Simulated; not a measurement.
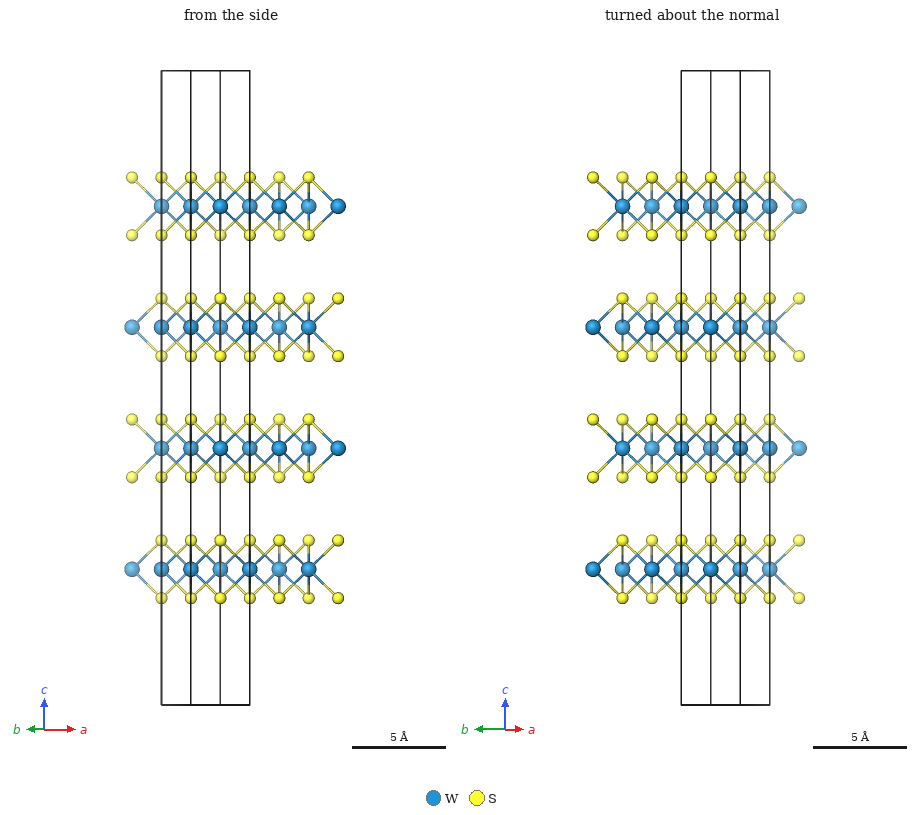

A ball-and-stick picture of a periodic slab, seen from the side and turned about the normal. The surface normal points up in side views; the box is the simulation cell. 3×3 cells are drawn in the plane, with atoms at the edges repeated.

The cell holds 4 W, 8 S.

Are the two faces alike, and what ends them?

The top face ends in S, the bottom face in S. The two faces are alike.

How thick is it?

About 23 Å from the lowest to the highest atom, with about 12 Å of vacuum to the next image.

Give the sequence of planes from the top.

Twelve planes: S / W / S / S / W / S / S / W / S / S / W / S.

The initial geometry was a structure listed in the Materials Project. It was relaxed at fixed volume with the program, DFT r2SCAN, scalar-relativistic, plane waves, PAW.

Run time: the r2SCAN fixed-volume relaxation behind this (12 atoms in its input) took 6.1 min on 2 threads of AMD EPYC (Zen 3), with a peak memory of 1.4 GiB. The host was shared, so the time is rough. The program was a development build.
